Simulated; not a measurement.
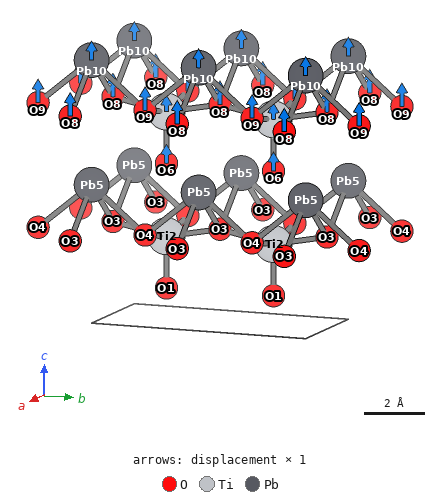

This is a constrained relaxation of a slab of composition TiPbO3 (cut from the P4mm phase). The starting structure is drawn; blue arrows show the displacements, at their true length.

A ball-and-stick model of the 1 × 2 repeat of the cell, outlined in the plane, without the vacuum, seen slightly off an axis.

Case: clean slab, lower half held. The slab is the (0 0 1) face of TiPbO3. 5 atoms are held fixed.

Theory: DFT PBEsol, scalar-relativistic, plane waves, PAW.

Input file:
```yaml
crystal:
  lattice:
    - [3.8625775756, 0.0, 0.0]
    - [0.0, 3.8625775756, 0.0]
    - [0.0, 0.0, 24.9659600624]
  atoms:
    - { symbol: O, position: [0.5, 0.5, 0.3404635744] }
    - { symbol: Ti, position: [0.5, 0.5, 0.4110641691] }
    - { symbol: O, position: [0.5, 0.0, 0.4259667398] }
    - { symbol: O, position: [0.0, 0.5, 0.4259667398] }
    - { symbol: Pb, position: [0.0, 0.0, 0.4893702724] }
    - { symbol: O, position: [0.5, 0.5, 0.5106297276] }
    - { symbol: Ti, position: [0.5, 0.5, 0.5812303223] }
    - { symbol: O, position: [0.5, 0.0, 0.596132893] }
    - { symbol: O, position: [0.0, 0.5, 0.596132893] }
    - { symbol: Pb, position: [0.0, 0.0, 0.6595364256] }
basis:
  ecutwfc: 420
kpoints:
  mp_grid: { grid: [7, 7, 1] }
hamiltonian:
  xc: pbesol
scf:
  occupations: { method: gaussian, width: 0.05 }
output:
  forces: true
  eigenvalues: true
  write_density: true
  write_potential: true
  elf: true
  volumetric_format: npy
relax:
  adjacent_minimum: "off"
  f_tol: 0.03
  max_steps: 70
  constraints: [{ sites: [0, 1, 2, 3, 4] }]
efield:
  axis: 3
  dipole_correction: true
  ramp_width: 0.04
```

Command:
```bash
dft run input.yaml --threads 2 --pin off --max-ram 5120MiB --backend cpu --events-out ev --progress --plain --runs-dir out
```

Q: Describe the change and its energy.

A: The largest moves, 0.83 Å, are those of O8 and O9. O8 goes along the normal (+c). By element the largest moves are O 0.83 Å, Pb 0.68 Å, Ti 0.58 Å. The cell stays as it was. Near-neighbour distances that change, for instance: O8–Pb10 2.497 → 2.403 Å, O6–Ti7 1.763 → 1.671 Å, Ti7–O8 1.967 → 2.027 Å. Bond angles that change, for instance: Ti7–O9–Ti7 158.2° → 144.6°, O8–Ti7–O8 158.2° → 144.6°, O6–Ti7–O8 100.9° → 107.7°. Over 6 accepted moves (7 points after the start) the energy falls by 0.607 eV per cell of the calculation. Largest force component left free by the constraints: 3.1 eV/Å at the start, 0.0096 eV/Å at the end. 1 step only repeated the SCF at the same geometry. The run took 2.5 min on 2 threads of Arm Neoverse V1 (shared host), peak memory 0.79 GiB.
